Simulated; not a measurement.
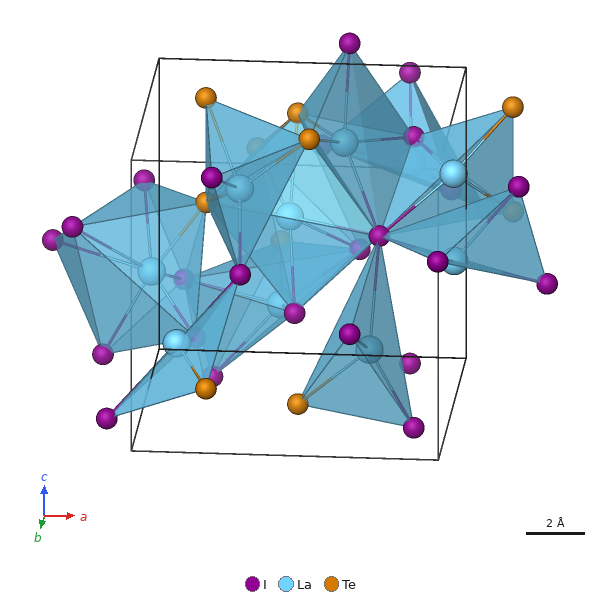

The starting structure (polyhedral view of the cell of the calculation, seen at an oblique angle; polyhedra are completed across the faces of the cell).

Molecular dynamics, with input and output: La$_{2}$TeI$_{2}$ (part 1 of 4)

System: La$_{2}$TeI$_{2}$ (disordered cell, 25 atoms in the cell).
Method: DFT PBE, scalar-relativistic, plane waves, PAW, no spin polarisation.

The structure derives from a Materials Project entry. It belongs to a series of runs on one base structure; here: melt, thermostat set to 2200 K.

The input
```yaml
crystal:
  lattice:
    - [10.6873923255, 0.0, 0.0]
    - [0.0, 10.6873923255, 0.0]
    - [0.0, 0.0, 10.6873923255]
  atoms:
    - { symbol: I, position: [0.8661668551, 0.4046888959, 0.8988709039] }
    - { symbol: I, position: [0.1593791028, 0.8639774529, 0.5474227783] }
    - { symbol: I, position: [0.6231661379, 0.026518349, 0.0802322001] }
    - { symbol: I, position: [0.8853997974, 0.7534696729, 0.2422332709] }
    - { symbol: I, position: [0.0169700891, 0.723941048, 0.8344812026] }
    - { symbol: I, position: [0.2709242734, 0.0749071406, 0.2910400316] }
    - { symbol: I, position: [0.4961197118, 0.6037945276, 0.3508677221] }
    - { symbol: I, position: [0.7196079049, 0.7261613276, 0.6205032807] }
    - { symbol: I, position: [0.7458846608, 0.3096034935, 0.520873084] }
    - { symbol: I, position: [0.1640066114, 0.5076544245, 0.2224831771] }
    - { symbol: La, position: [0.7128859658, 0.3017825024, 0.1264971809] }
    - { symbol: La, position: [0.9693254149, 0.0859620356, 0.3637964137] }
    - { symbol: La, position: [0.0281533597, 0.575990458, 0.4698276106] }
    - { symbol: La, position: [0.2766847992, 0.1528587096, 0.614589958] }
    - { symbol: La, position: [0.4750053938, 0.545497332, 0.662167794] }
    - { symbol: La, position: [0.4753153852, 0.8691801252, 0.4734751795] }
    - { symbol: La, position: [0.9069858862, 0.9329357149, 0.9959050511] }
    - { symbol: La, position: [0.0799595424, 0.2459833905, 0.1092235565] }
    - { symbol: La, position: [0.6234124094, 0.2247746622, 0.8085067654] }
    - { symbol: La, position: [0.9777214761, 0.201529235, 0.7047414159] }
    - { symbol: Te, position: [0.1924929803, 0.432436731, 0.6618111121] }
    - { symbol: Te, position: [0.4907502074, 0.425821179, -0.0242200335] }
    - { symbol: Te, position: [0.3802520649, 0.6614087688, -0.0648727004] }
    - { symbol: Te, position: [0.4869692102, 0.9798300353, 0.7300156823] }
    - { symbol: Te, position: [0.1589489698, 0.0680577617, 0.8927463978] }
basis:
  ecutwfc: 420
kpoints:
  mp_grid: { grid: [1, 1, 1] }
hamiltonian:
  xc: pbe
scf:
  occupations: { method: gaussian, width: 0.1 }
  convergence: { dr2_threshold: 1.0e-06 }
output:
  forces: true
  stress: true
  eigenvalues: true
md:
  timestep: 3.0
  n_steps: 124
  ensemble: nvt_langevin
  friction: 0.04
  temperature: 2200
  initial_velocities: maxwell_boltzmann
  seed: 621362
```

Hardware: 8 threads of Intel Xeon @ 2.70GHz, 189 GiB of memory available, shared host.

Command:
```bash
dft run input.yaml --threads 8 --pin off --max-ram 14336MiB --backend cpu --events-out ev --progress --plain --runs-dir out
```

The program's output
```
Warning: md: disabling space-group detection — thermal motion breaks the input geometry's symmetry, so no spatial operation reduces the k-mesh or symmetrises the density; time reversal is kept, so that k and −k are solved as one point where they differ and the mesh holds both, and exact exchange and, on two spinor components, a DFT+U term hold to it where the run has them: on two components no moment then forms, and a state that bears one, which a typed moment (crystal.atoms[].spin; refused beside efield: under a hybrid functional) reaches, can lie lower, under hf by electronvolts; crystal.symmetry.detect: false (a key that needs symmetry detection or time reversal refuses this as the deck is read) with time_reversal: false beside it drops time reversal too
Warning: scf.convergence.dr2_threshold = 1e-6 eV is looser than this run's default, which is 1e-7 eV or tighter. The error in the forces grows as the threshold's square root, so leave the key out unless less accurate forces are enough
Warning: output.stress: scf.convergence.dr2_threshold = 1e-6 eV is looser than the 2.5e-9 eV advised for a printed stress (1e-10 eV for each atom of the cell: 25). What an SCF threshold leaves in a stress goes as its square root, and in the free energy as the threshold itself, and one threshold admits the most on a small cell: of the crystals measured, under no hybrid functional and no lock of the moments, on runs that ended without the residual-converged pass, on stresses that held no estimate of that error, the worst erred by over 100 MPa in a component at 1e-7 eV an atom and by under 5 at 1e-10. Set scf.convergence.dr2_threshold to 2.5e-9 eV or tighter. The threshold is an SCF's pass mark: one that does not reach it within its budget of iterations ends unconverged, or closes short of it on a stop that the run arms, and scf.convergence.dr2_threshold's page says what that costs each kind of run
Engine: dft, x86_64-unknown-linux-gnu
Pseudopotentials: kind: paw
Pseudopotential: I, paw, valence charge 17, recommended cutoff 420 eV (normal), I.paw
Pseudopotential: La, paw, valence charge 11, recommended cutoff 420 eV (normal), La.paw
Pseudopotential: Te, paw, valence charge 16, recommended cutoff 420 eV (normal), Te.paw
Functional definition: PBE
  parameter kappa = 0.804
  parameter beta = 0.06672455060314922
  exchange = pbe_x(kappa = kappa, mu = beta*pi^2/3)
  correlation = pbe_c(beta = beta)
Crystal: 25 atoms, lattice volume = 1220.718 Å³
Basis set: ecut = 420 eV, 23847 PW (Γ), exchange–correlation on 144×144×144 points (8 copies of the dense FFT grid, shifted against one another)
Bands: 216, of which v1, the nominal top of the filled ones, is band 180 counted from 1 (179 counted from 0)
Symmetry: 1 space group operations
k-points: 1
Non-local potential: I, projectors of the file, l = 0: 2, l = 1: 2, l = 2: 2, l = 3: 2
Non-local potential: La, projectors of the file, l = 0: 3, l = 1: 2, l = 2: 2, l = 3: 3
Non-local potential: Te, projectors of the file, l = 0: 2, l = 1: 2, l = 2: 2, l = 3: 2
PAW form: soft (Blöchl's): semilocal exchange-correlation on the pseudo side does not see the compensation charge
PAW one-centre angular grid: I, 590 points (default); XC on 64 Gauss nodes
PAW one-centre angular grid: La, 590 points (default); XC on 64 Gauss nodes
PAW one-centre angular grid: Te, 590 points (default); XC on 64 Gauss nodes
Initial density: superposition of atomic densities (neutral atoms: chi_scale 0, normalization atom), corrected by the library's trained network
Initial wavefunctions: pseudopotential atomic-orbital guess
Functional: x = pbe(κ = 0.804, μ = 0.2195149727645171), c = pbe(β = 0.06672455060314922)
SCF iter   1: F=—  HF=-172552.032128 eV  |F-HF|=—  |Δ(HF+E_count)|=         —  Δρ=5.33e-3  dr2=1.18e0  ethr=1.77e-3  ⟨swp⟩=8.0  Hψ=888  notcnv=0
preconditioner: auto → LDOS  [metal: Δε(μ)=0.027 eV  Ē_g=4.384 eV  σ=0.100 eV  W_gap=0.15  n_scr=250 (ndim 8)  ℏωp=11.1 eV  f_vac=0.146  D(μ)=26.78/eV (n_scr^D=170)  β→1.0]
SCF iter   2: F=—  HF=-172551.976248 eV  |F-HF|=—  |Δ(HF+E_count)|=   5.59e-2  Δρ=3.61e-3  dr2=3.08e-1  ethr=3.27e-4  ⟨swp⟩=5.0  Hψ=467  notcnv=0  defer=1
SCF iter   3: F=—  HF=-172551.942281 eV  |F-HF|=—  |Δ(HF+E_count)|=   3.40e-2  Δρ=1.74e-3  dr2=1.13e-1  ethr=8.56e-5  ⟨swp⟩=7.0  Hψ=494  notcnv=0  defer=1
SCF iter   4: F=—  HF=-172551.934390 eV  |F-HF|=—  |Δ(HF+E_count)|=   7.89e-3  Δρ=1.00e-3  dr2=3.44e-2  ethr=3.15e-5  ⟨swp⟩=2.0  Hψ=411  notcnv=0  defer=6
SCF iter   5: F=—  HF=-172551.932142 eV  |F-HF|=—  |Δ(HF+E_count)|=   2.25e-3  Δρ=6.27e-4  dr2=1.10e-2  ethr=9.57e-6  ⟨swp⟩=2.0  Hψ=214  notcnv=0  defer=6
SCF iter   6: F=—  HF=-172551.931558 eV  |F-HF|=—  |Δ(HF+E_count)|=   5.85e-4  Δρ=3.83e-4  dr2=4.08e-3  ethr=3.07e-6  ⟨swp⟩=2.0  Hψ=214  notcnv=0  defer=6
SCF iter   7: F=—  HF=-172551.931279 eV  |F-HF|=—  |Δ(HF+E_count)|=   2.78e-4  Δρ=1.93e-4  dr2=9.99e-4  ethr=1.13e-6  ⟨swp⟩=2.0  Hψ=214  notcnv=0  defer=6
SCF iter   8: F=—  HF=-172551.931988 eV  |F-HF|=—  |Δ(HF+E_count)|=   7.08e-4  Δρ=7.83e-5  dr2=1.79e-4  ethr=2.77e-7  ⟨swp⟩=2.0  Hψ=323  notcnv=0  defer=6
SCF iter   9: F=—  HF=-172551.931986 eV  |F-HF|=—  |Δ(HF+E_count)|=   1.52e-6  Δρ=3.46e-5  dr2=3.88e-5  ethr=4.96e-8  ⟨swp⟩=3.0  Hψ=346  notcnv=0  defer=6
SCF iter  10: F=—  HF=-172551.931987 eV  |F-HF|=—  |Δ(HF+E_count)|=   5.99e-7  Δρ=1.61e-5  dr2=1.06e-5  ethr=1.08e-8  ⟨swp⟩=2.0  Hψ=343  notcnv=0  defer=6
SCF iter  11: F=—  HF=-172551.931987 eV  |F-HF|=—  |Δ(HF+E_count)|=   5.51e-8  Δρ=7.75e-6  dr2=2.04e-6  ethr=2.94e-9  ⟨swp⟩=2.0  Hψ=344  notcnv=0  defer=6
SCF iter  12: F=-172551.931987 eV  HF=-172551.931987 eV  |F-HF|=1.69e-7  |Δ(HF+E_count)|=   2.49e-8  Δρ=2.89e-6  dr2=2.80e-7  ethr=2.78e-10  ⟨swp⟩=27.0  Hψ=1264  notcnv=0
SCF 1 converged in 12 iterations: F = -172551.931987 eV  dr2 = 2.80e-7
  greatest PAW one-centre occupation: 0.999 electrons in one spin orbital (limit 2), on the I atom at site 0 (counted from 0), in its partial waves of l = 2
md step     0: t =     0.00 fs  T =  2112.0 K  F+E_penalty+E_count = -172551.93198686 eV  E_kin = 6.824928 eV  P_inst = -0.2469 GPa  (12 SCF iters)
Initial density: handed on by an earlier stage of this run
Initial wavefunctions: those handed on with the density
iter 1 solved again at ethr=3.44e-5 eV; its pass at ethr=3.10e-3 eV (dr2=1.24e-1 eV) is discarded
SCF iter   1: F=—  HF=-172551.903278 eV  |F-HF|=—  |Δ(HF+E_count)|=         —  Δρ=1.56e-3  dr2=1.26e-1  ethr=3.44e-5  ⟨swp⟩=3.0  Hψ=1362  notcnv=0
preconditioner: auto → LDOS  [metal: Δε(μ)=0.040 eV  Ē_g=4.309 eV  σ=0.100 eV  W_gap=0.22  n_scr=250 (ndim 8)  ℏωp=11.1 eV  f_vac=0.146  D(μ)=29.07/eV (n_scr^D=178)  β→1.0]
SCF iter   2: F=—  HF=-172551.899099 eV  |F-HF|=—  |Δ(HF+E_count)|=   4.18e-3  Δρ=1.50e-3  dr2=6.18e-2  ethr=3.44e-5  ⟨swp⟩=5.0  Hψ=446  notcnv=0  defer=1
SCF iter   3: F=—  HF=-172551.887307 eV  |F-HF|=—  |Δ(HF+E_count)|=   1.18e-2  Δρ=2.91e-4  dr2=3.79e-3  ethr=1.72e-5  ⟨swp⟩=2.0  Hψ=413  notcnv=0  defer=2
SCF iter   4: F=—  HF=-172551.887312 eV  |F-HF|=—  |Δ(HF+E_count)|=   5.22e-6  Δρ=1.69e-4  dr2=1.28e-3  ethr=1.05e-6  ⟨swp⟩=2.0  Hψ=222  notcnv=0  defer=2
SCF iter   5: F=—  HF=-172551.887279 eV  |F-HF|=—  |Δ(HF+E_count)|=   3.33e-5  Δρ=9.66e-5  dr2=3.14e-4  ethr=3.55e-7  ⟨swp⟩=2.0  Hψ=294  notcnv=0  defer=2
SCF iter   6: F=—  HF=-172551.887918 eV  |F-HF|=—  |Δ(HF+E_count)|=   6.38e-4  Δρ=4.91e-5  dr2=6.53e-5  ethr=8.73e-8  ⟨swp⟩=2.0  Hψ=315  notcnv=0  defer=2
SCF iter   7: F=—  HF=-172551.887920 eV  |F-HF|=—  |Δ(HF+E_count)|=   1.95e-6  Δρ=2.83e-5  dr2=2.39e-5  ethr=1.81e-8  ⟨swp⟩=2.0  Hψ=321  notcnv=0  defer=2
SCF iter   8: F=—  HF=-172551.887919 eV  |F-HF|=—  |Δ(HF+E_count)|=   2.69e-7  Δρ=1.69e-5  dr2=8.49e-6  ethr=6.63e-9  ⟨swp⟩=2.0  Hψ=322  notcnv=0  defer=2
SCF iter   9: F=—  HF=-172551.887919 eV  |F-HF|=—  |Δ(HF+E_count)|=   1.66e-7  Δρ=1.13e-5  dr2=3.46e-6  ethr=2.36e-9  ⟨swp⟩=2.0  Hψ=336  notcnv=0  defer=2
SCF iter  10: F=—  HF=-172551.887919 eV  |F-HF|=—  |Δ(HF+E_count)|=   1.32e-7  Δρ=7.20e-6  dr2=1.46e-6  ethr=9.61e-10  ⟨swp⟩=2.0  Hψ=220  notcnv=0  defer=2
SCF iter  11: F=-172551.887919 eV  HF=-172551.887919 eV  |F-HF|=3.26e-7  |Δ(HF+E_count)|=   8.45e-8  Δρ=3.77e-6  dr2=3.67e-7  ethr=2.78e-10  ⟨swp⟩=24.0  Hψ=999  notcnv=0
SCF 2 converged in 11 iterations: F = -172551.887919 eV  dr2 = 3.67e-7
[... from here on the iterations of each SCF are left out, up to the last one ...]
md step     1: t =     3.00 fs  T =  2145.8 K  F+E_penalty+E_count = -172551.88791854 eV  E_kin = 6.934123 eV  P_inst = -0.2336 GPa  (11 SCF iters)
[... from here on the SCF iterations and repeated set-up lines of each step are left out, up to the last step ...]
SCF 3 converged in 10 iterations: F = -172551.819670 eV  dr2 = 4.93e-7
md step     2: t =     6.00 fs  T =  1925.9 K  F+E_penalty+E_count = -172551.81966992 eV  E_kin = 6.223671 eV  P_inst = -0.2853 GPa  (10 SCF iters)
SCF 4 converged in 9 iterations: F = -172551.739462 eV  dr2 = 5.51e-7
md step     3: t =     9.00 fs  T =  1734.8 K  F+E_penalty+E_count = -172551.73946197 eV  E_kin = 5.606145 eV  P_inst = -0.3125 GPa  (9 SCF iters)
SCF 5 converged in 10 iterations: F = -172551.654399 eV  dr2 = 3.91e-7
md step     4: t =    12.00 fs  T =  1609.3 K  F+E_penalty+E_count = -172551.65439892 eV  E_kin = 5.200297 eV  P_inst = -0.3177 GPa  (10 SCF iters)
SCF 6 converged in 8 iterations: F = -172551.565245 eV  dr2 = 4.20e-7
md step     5: t =    15.00 fs  T =  1600.2 K  F+E_penalty+E_count = -172551.56524540 eV  E_kin = 5.170940 eV  P_inst = -0.2956 GPa  (8 SCF iters)
SCF 7 converged in 7 iterations: F = -172551.487279 eV  dr2 = 6.32e-7
md step     6: t =    18.00 fs  T =  1628.7 K  F+E_penalty+E_count = -172551.48727894 eV  E_kin = 5.262989 eV  P_inst = -0.2632 GPa  (7 SCF iters)
SCF 8 converged in 9 iterations: F = -172551.406177 eV  dr2 = 2.77e-7
md step     7: t =    21.00 fs  T =  1714.4 K  F+E_penalty+E_count = -172551.40617659 eV  E_kin = 5.540051 eV  P_inst = -0.2135 GPa  (9 SCF iters)
SCF 9 converged in 8 iterations: F = -172551.314389 eV  dr2 = 8.29e-7
md step     8: t =    24.00 fs  T =  1648.6 K  F+E_penalty+E_count = -172551.31438950 eV  E_kin = 5.327534 eV  P_inst = -0.2072 GPa  (8 SCF iters)
SCF 10 converged in 8 iterations: F = -172551.231071 eV  dr2 = 8.60e-7
md step     9: t =    27.00 fs  T =  1509.7 K  F+E_penalty+E_count = -172551.23107122 eV  E_kin = 4.878451 eV  P_inst = -0.2226 GPa  (8 SCF iters)
SCF 11 converged in 11 iterations: F = -172551.152852 eV  dr2 = 4.48e-7
md step    10: t =    30.00 fs  T =  1768.2 K  F+E_penalty+E_count = -172551.15285197 eV  E_kin = 5.713951 eV  P_inst = -0.1274 GPa  (11 SCF iters)
SCF 12 converged in 8 iterations: F = -172551.074045 eV  dr2 = 5.69e-7
md step    11: t =    33.00 fs  T =  1902.5 K  F+E_penalty+E_count = -172551.07404524 eV  E_kin = 6.147854 eV  P_inst = -0.0625 GPa  (8 SCF iters)
SCF 13 converged in 8 iterations: F = -172550.985027 eV  dr2 = 4.21e-7
md step    12: t =    36.00 fs  T =  2150.1 K  F+E_penalty+E_count = -172550.98502720 eV  E_kin = 6.947898 eV  P_inst = 0.0496 GPa  (8 SCF iters)
SCF 14 converged in 8 iterations: F = -172550.878391 eV  dr2 = 6.83e-7
md step    13: t =    39.00 fs  T =  2013.5 K  F+E_penalty+E_count = -172550.87839145 eV  E_kin = 6.506552 eV  P_inst = 0.0637 GPa  (8 SCF iters)
SCF 15 converged in 10 iterations: F = -172550.795582 eV  dr2 = 4.60e-7
md step    14: t =    42.00 fs  T =  1755.0 K  F+E_penalty+E_count = -172550.79558174 eV  E_kin = 5.671210 eV  P_inst = 0.0348 GPa  (10 SCF iters)
SCF 16 converged in 9 iterations: F = -172550.749614 eV  dr2 = 9.86e-7
md step    15: t =    45.00 fs  T =  1716.2 K  F+E_penalty+E_count = -172550.74961380 eV  E_kin = 5.545768 eV  P_inst = 0.0589 GPa  (9 SCF iters)
SCF 17 converged in 9 iterations: F = -172550.731225 eV  dr2 = 6.46e-7
md step    16: t =    48.00 fs  T =  1955.3 K  F+E_penalty+E_count = -172550.73122523 eV  E_kin = 6.318574 eV  P_inst = 0.1501 GPa  (9 SCF iters)
SCF 18 converged in 8 iterations: F = -172550.757401 eV  dr2 = 7.13e-7
md step    17: t =    51.00 fs  T =  2052.0 K  F+E_penalty+E_count = -172550.75740059 eV  E_kin = 6.631188 eV  P_inst = 0.1883 GPa  (8 SCF iters)
SCF 19 converged in 7 iterations: F = -172550.825062 eV  dr2 = 5.45e-7
md step    18: t =    54.00 fs  T =  1924.5 K  F+E_penalty+E_count = -172550.82506190 eV  E_kin = 6.219120 eV  P_inst = 0.1549 GPa  (7 SCF iters)
SCF 20 converged in 10 iterations: F = -172550.900760 eV  dr2 = 3.00e-7
md step    19: t =    57.00 fs  T =  1897.3 K  F+E_penalty+E_count = -172550.90076001 eV  E_kin = 6.131048 eV  P_inst = 0.1469 GPa  (10 SCF iters)
SCF 21 converged in 11 iterations: F = -172550.933924 eV  dr2 = 8.78e-7
md step    20: t =    60.00 fs  T =  2122.6 K  F+E_penalty+E_count = -172550.93392415 eV  E_kin = 6.859228 eV  P_inst = 0.2185 GPa  (11 SCF iters)
SCF 22 converged in 7 iterations: F = -172550.942237 eV  dr2 = 2.44e-7
md step    21: t =    63.00 fs  T =  1985.2 K  F+E_penalty+E_count = -172550.94223725 eV  E_kin = 6.415014 eV  P_inst = 0.2043 GPa  (7 SCF iters)
SCF 23 converged in 8 iterations: F = -172550.948494 eV  dr2 = 6.89e-7
md step    22: t =    66.00 fs  T =  2052.7 K  F+E_penalty+E_count = -172550.94849405 eV  E_kin = 6.633244 eV  P_inst = 0.2685 GPa  (8 SCF iters)
SCF 24 converged in 9 iterations: F = -172550.930321 eV  dr2 = 7.39e-7
md step    23: t =    69.00 fs  T =  2034.8 K  F+E_penalty+E_count = -172550.93032058 eV  E_kin = 6.575482 eV  P_inst = 0.3161 GPa  (9 SCF iters)
SCF 25 converged in 10 iterations: F = -172550.899354 eV  dr2 = 6.91e-7
md step    24: t =    72.00 fs  T =  2286.8 K  F+E_penalty+E_count = -172550.89935366 eV  E_kin = 7.389834 eV  P_inst = 0.4416 GPa  (10 SCF iters)
SCF 26 converged in 9 iterations: F = -172550.858716 eV  dr2 = 7.46e-7
md step    25: t =    75.00 fs  T =  2017.6 K  F+E_penalty+E_count = -172550.85871640 eV  E_kin = 6.520008 eV  P_inst = 0.4156 GPa  (9 SCF iters)
SCF 27 converged in 10 iterations: F = -172550.807769 eV  dr2 = 2.83e-7
md step    26: t =    78.00 fs  T =  2224.6 K  F+E_penalty+E_count = -172550.80776948 eV  E_kin = 7.188751 eV  P_inst = 0.5120 GPa  (10 SCF iters)
SCF 28 converged in 9 iterations: F = -172550.751424 eV  dr2 = 6.28e-7
md step    27: t =    81.00 fs  T =  2149.1 K  F+E_penalty+E_count = -172550.75142441 eV  E_kin = 6.944913 eV  P_inst = 0.5331 GPa  (9 SCF iters)
SCF 29 converged in 8 iterations: F = -172550.691522 eV  dr2 = 8.50e-7
md step    28: t =    84.00 fs  T =  2291.0 K  F+E_penalty+E_count = -172550.69152151 eV  E_kin = 7.403382 eV  P_inst = 0.6143 GPa  (8 SCF iters)
SCF 30 converged in 9 iterations: F = -172550.619052 eV  dr2 = 7.68e-7
md step    29: t =    87.00 fs  T =  2151.8 K  F+E_penalty+E_count = -172550.61905247 eV  E_kin = 6.953439 eV  P_inst = 0.6030 GPa  (9 SCF iters)
SCF 31 converged in 11 iterations: F = -172550.528846 eV  dr2 = 9.28e-7
md step    30: t =    90.00 fs  T =  2103.4 K  F+E_penalty+E_count = -172550.52884570 eV  E_kin = 6.797264 eV  P_inst = 0.6265 GPa  (11 SCF iters)
SCF 32 converged in 8 iterations: F = -172550.441670 eV  dr2 = 8.61e-7
md step    31: t =    93.00 fs  T =  1916.8 K  F+E_penalty+E_count = -172550.44166964 eV  E_kin = 6.194094 eV  P_inst = 0.6166 GPa  (8 SCF iters)
SCF 33 converged in 9 iterations: F = -172550.358365 eV  dr2 = 6.22e-7
md step    32: t =    96.00 fs  T =  1977.0 K  F+E_penalty+E_count = -172550.35836507 eV  E_kin = 6.388575 eV  P_inst = 0.6582 GPa  (9 SCF iters)
SCF 34 converged in 8 iterations: F = -172550.293134 eV  dr2 = 8.10e-7
md step    33: t =    99.00 fs  T =  1930.7 K  F+E_penalty+E_count = -172550.29313384 eV  E_kin = 6.239145 eV  P_inst = 0.6616 GPa  (8 SCF iters)
SCF 35 converged in 9 iterations: F = -172550.245827 eV  dr2 = 3.58e-7
md step    34: t =   102.00 fs  T =  2022.3 K  F+E_penalty+E_count = -172550.24582657 eV  E_kin = 6.535223 eV  P_inst = 0.7023 GPa  (9 SCF iters)
SCF 36 converged in 10 iterations: F = -172550.205873 eV  dr2 = 4.33e-7
md step    35: t =   105.00 fs  T =  2150.7 K  F+E_penalty+E_count = -172550.20587292 eV  E_kin = 6.949931 eV  P_inst = 0.7503 GPa  (10 SCF iters)
SCF 37 converged in 10 iterations: F = -172550.198264 eV  dr2 = 4.52e-7
md step    36: t =   108.00 fs  T =  2219.0 K  F+E_penalty+E_count = -172550.19826394 eV  E_kin = 7.170641 eV  P_inst = 0.7666 GPa  (10 SCF iters)
SCF 38 converged in 9 iterations: F = -172550.189607 eV  dr2 = 6.82e-7
md step    37: t =   111.00 fs  T =  2140.2 K  F+E_penalty+E_count = -172550.18960689 eV  E_kin = 6.916047 eV  P_inst = 0.7462 GPa  (9 SCF iters)
SCF 39 converged in 9 iterations: F = -172550.143344 eV  dr2 = 6.95e-7
md step    38: t =   114.00 fs  T =  2697.9 K  F+E_penalty+E_count = -172550.14334376 eV  E_kin = 8.718159 eV  P_inst = 0.9286 GPa  (9 SCF iters)
SCF 40 converged in 9 iterations: F = -172550.083119 eV  dr2 = 7.14e-7
md step    39: t =   117.00 fs  T =  2475.0 K  F+E_penalty+E_count = -172550.08311945 eV  E_kin = 7.998079 eV  P_inst = 0.8973 GPa  (9 SCF iters)
SCF 41 converged in 12 iterations: F = -172550.008303 eV  dr2 = 7.15e-7
md step    40: t =   120.00 fs  T =  2509.0 K  F+E_penalty+E_count = -172550.00830315 eV  E_kin = 8.107850 eV  P_inst = 0.9570 GPa  (12 SCF iters)
SCF 42 converged in 7 iterations: F = -172549.912383 eV  dr2 = 3.83e-7
md step    41: t =   123.00 fs  T =  2023.2 K  F+E_penalty+E_count = -172549.91238304 eV  E_kin = 6.537959 eV  P_inst = 0.8831 GPa  (7 SCF iters)
SCF 43 converged in 8 iterations: F = -172549.825500 eV  dr2 = 4.55e-7
md step    42: t =   126.00 fs  T =  1743.5 K  F+E_penalty+E_count = -172549.82550039 eV  E_kin = 5.634018 eV  P_inst = 0.8620 GPa  (8 SCF iters)
SCF 44 converged in 10 iterations: F = -172549.762201 eV  dr2 = 2.17e-7
```

The PBE dynamics run behind this (25 atoms in its input) took 18 min on 8 threads of Intel Xeon at 2.7 GHz. The machine was shared, and the program was a development build.
